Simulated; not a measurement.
**Geometry relaxation of Ta**

System: Ta (I4/mmm, 2 atoms in the cell).
Method: DFT, PBE, plane waves, PAW, no spin polarisation.

The structure derives from a Materials Project entry. The run did not end well. Figures and captions count atoms from 1; the log counts them from 0 in places.

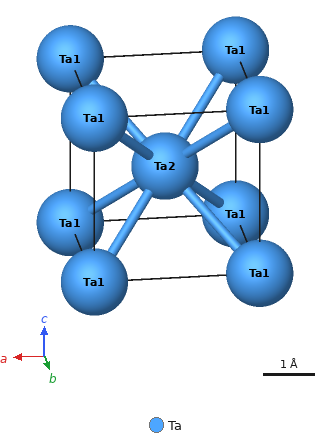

The structure as given in the input (ball-and-stick view of the cell of the calculation, set on other vectors, seen at an oblique angle; atoms are numbered from 1 in the order of the input).

**Input file**
```yaml
crystal:
  lattice:
    - [3.4518248868, 0.0, 0.0]
    - [0.0, 3.2858717672, 0.0]
    - [0.0, 0.0, 3.2858717672]
  atoms:
    - { symbol: Ta, position: [0.0, 0.0, 0.0] }
    - { symbol: Ta, position: [0.5, 0.5, 0.5] }
basis:
  ecutwfc: 420
kpoints:
  mp_grid: { grid: [16, 16, 16] }
hamiltonian:
  xc: pbe
scf:
  occupations: { method: gaussian, width: 0.1 }
  max_iter: 1
output:
  forces: true
  eigenvalues: true
  stress: true
relax:
  adjacent_minimum: "off"
  f_tol: 0.008
  max_steps: 40
  cell: { stress_tol: 0.015, fix: [a, angles] }
```

Launched with:
```bash
dft run input.yaml --threads 1 --pin off --max-ram 2560MiB --backend cpu --events-out ev --progress --plain --runs-dir out
```

**The program's output**
```
The last accepted step is kept in [file] (removed where the run ends without a failure and the disk answers)
Engine: dft, x86_64-unknown-linux-gnu
Pseudopotentials: kind: paw
Pseudopotential: Ta, paw, valence charge 13, recommended cutoff 420 eV (normal), Ta.paw
Functional definition: PBE
  parameter kappa = 0.804
  parameter beta = 0.06672455060314922
  exchange = pbe_x(kappa = kappa, mu = beta*pi^2/3)
  correlation = pbe_c(beta = beta)
Crystal: 2 atoms, lattice volume = 37.269 Å³
Basis set: ecut = 420 eV, 739 PW (Γ), exchange–correlation on 48×48×48 points (8 copies of the dense FFT grid, shifted against one another)
Bands: 17, of which v1, the nominal top of the filled ones, is band 13 counted from 1 (12 counted from 0)
Symmetry: 32 space group operations
Space group: I4/mmm (ITA 139), of the structure as read, at distance tolerance 3.3e-5 Å
k-points: 405 of 4096
Non-local potential: Ta, projectors of the file, l = 0: 3, l = 1: 2, l = 2: 2, l = 3: 1
PAW form: soft (Blöchl's): semilocal exchange-correlation on the pseudo side does not see the compensation charge
PAW one-centre angular grid: Ta, 590 points (default); XC on 64 Gauss nodes
Initial density: superposition of atomic densities (neutral atoms: chi_scale 0, normalization atom), corrected by the library's trained network
Initial wavefunctions: pseudopotential atomic-orbital guess
Functional: x = pbe(κ = 0.804, μ = 0.2195149727645171), c = pbe(β = 0.06672455060314922)
SCF iter   1: F=—  HF=-19864.480676 eV  |F-HF|=—  |Δ(HF+E_count)|=         —  Δρ=2.06e-3  dr2=4.82e-4  ethr=1.77e-3  ⟨swp⟩=4.2  Hψ=66115  notcnv=0
preconditioner: auto → none  [metal: Δε(μ)=0.002 eV  Ē_g=4.803 eV  σ=0.100 eV  W_gap=0.01  n_scr=6 (ndim 8)  ℏωp=19.2 eV  f_vac=0.000  D(μ)=2.83/eV (n_scr^D=28)  sad-step TF]
Error: did not converge after 1 iterations: dr2 = 4.82e-4 (threshold 1.00e-7), under the density mixer `msr1`, which `scf.mixing.algorithm: auto` chose by the deck's other keys (type `scf.mixing.algorithm: msr1` to keep it); raise `scf.max_iter`, which need not help a stalled SCF, or adjust the mixing (`scf.mixing`) or, under a smearing, its width (`scf.occupations.width`, in either direction: another width is another result); this SCF holds its density and magnetisation to the symmetry operations that it keeps, and cannot end on a state that breaks one of them: if the state sought breaks one, re-run with `crystal.symmetry.detect: false`, without `crystal.symmetry.time_reversal: true`, on a non-collinear deck whose state breaks time reversal, with `crystal.symmetry.time_reversal: false` beside it (there exact exchange or a DFT+U term alone can polarise the run; a magnetic state wants starting moments), where the deck allows it (that run may end on another state, and need not converge either); this run sums exchange and correlation on more points than the dense box has (`basis.xc_grid`), where a deck that converges on the dense box may not converge: try another level (where the key is left out runs that use forces, runs that use the stress, dielectric runs by a finite field, finite-displacement phonons, runs of phonons.displacement_patterns under a GGA or a meta-GGA, phonons by method: dfpt, dielectric runs by the response, runs on support functions, runs on PAW files under a meta-GGA or a hybrid on one, runs at kind: all_electron or under a hybrid on a GGA, runs under a text's formulas of a gradient, and runs on PAW files that evaluate rPW86 or Becke's exchange or LYP's correlation can take a finer level, which can go by the root key accuracy; a number is taken as typed), or, where it is served, `1`, the dense box, on which forces and the stress change with where the atoms sit on the grid; a lower level also moves a field's Born charges, by the response (dielectric, § Limitations, in the input reference) or by a finite field; under a meta-GGA, try another mixer (`scf.mixing.algorithm: anderson` or `broyden`); mind that the stability of the state on which such a run converges can go unchecked at the default of `scf.lower_state_search`; see `basis.xc_grid`, Limitations — the other mixer that `auto` picks from is left to try (`scf.mixing.algorithm: broyden`); it can need more iterations, either can converge an SCF that the other leaves open, and the two can end on different states; the input reference at `scf.mixing.algorithm` says more, and from which start to try it
```

**Outcome**

| quantity | value |
| --- | --- |
| outcome | not converged |
| space group (tolerance 0.01 Å) | I4/mmm (139) |
| hardware | 1 thread of Intel Xeon (Granite Rapids), 32 GiB of memory available, shared host |
| wall time | 2.9 s |
| peak memory | 0.52 GiB |

**Diagnosis**

The input was spoiled on purpose: too few SCF iterations. The cap is below what the field needs. The run did not converge: “did not converge after 1 iterations: dr2 = 4.82e-4 (threshold 1.00e-7), under the density mixer `msr1`, which `scf.mixing.algorithm: auto` chose by the deck's other keys (type `scf.mixing.algorithm: msr1` to keep it) …” Its last values aren't those of a finished run.
